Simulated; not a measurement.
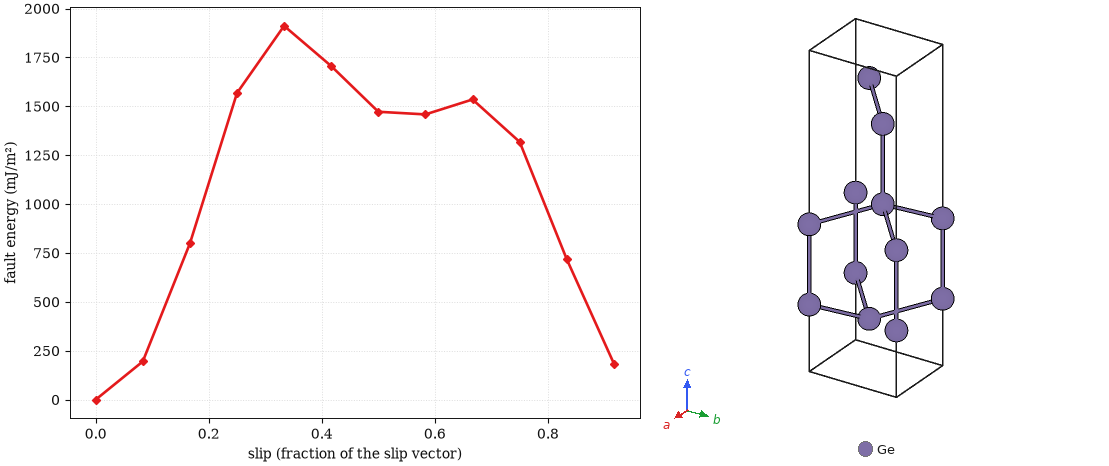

The picture above shows the fault energy against slip for Ge, space group Fd-3m (No. 227). The cell is drawn beside the plot.

Starting cell:
```
CELL_PARAMETERS angstrom
2.83750 -2.83750 0.00000
2.83750 0.00000 -2.83750
5.67501 5.67501 5.67501
ATOMIC_POSITIONS crystal
Ge 0.66667 0.66667 0.54163
Ge 0.00000 0.00000 0.20830
Ge 0.33333 0.33333 0.87497
Ge 0.66667 0.66667 0.79163
Ge 0.00000 0.00000 0.45830
Ge 0.33333 0.33333 0.12497
```

Computed with an electronic-structure code: rigid slide of a crystal across a plane by tilting cell vector c, one fault a cell, unrelaxed, by plane-wave density functional theory with PAW datasets, free energies less that of the undisturbed cell; scalar-relativistic. Level: r2SCAN, no spin polarisation.

```
          setting                                       value
      wave cutoff                                      500 eV
           k mesh                                     10×10×4
      occupations                                    Gaussian
   smearing width                                     0.03 eV
          k shift                      (0, 0, 0) (mesh steps)
            start                                     relaxed
height of the cut               0 (fraction of cell vector c)
      slip vector  (1, 1) (multiples of cell vectors a and b)
```

From this curve and the settings, what does the calculation give for the shear traction and gap on the k mesh at the same points?

The shear traction goes from 0.00 GPa at slip 0.0000 to −6.42 GPa at 0.9167, not monotonically, with a high of 13.40 GPa at 0.1667 and a low of −10.94 GPa at 0.8333. The gap on the k mesh is closed at 11 of the 12 points and is largest, 0.355 eV, at 0.0000.

```tsv
slip (fraction of the slip vector)	shear traction (GPa)	gap on the k mesh (eV)
0.0000	0.00	0.355
0.0833	7.00	0.000
0.1667	13.40	0.000
0.2500	11.46	0.000
0.3333	-0.16	0.000
0.4167	-5.32	0.000
0.5000	-2.29	0.000
0.5833	1.39	0.000
0.6667	-0.01	0.000
0.7500	-7.87	0.000
0.8333	-10.94	0.000
0.9167	-6.42	0.000
```

Note: gap closes along the scan on a mesh chosen for the insulator; narrow smearing for a metal.

Cost: 12 of the runs behind this (r2SCAN single point; inputs of 6 atoms) needed 26 to 87 s of wall time each (median 59 s), on 2 threads of Arm Neoverse V1. Launch command: `dft run input.yaml --threads 2 --pin off --max-ram 5120MiB --backend cpu --events-out ev --progress --plain --runs-dir out`. The hosts were shared, so the times are rough. The program was a development build.
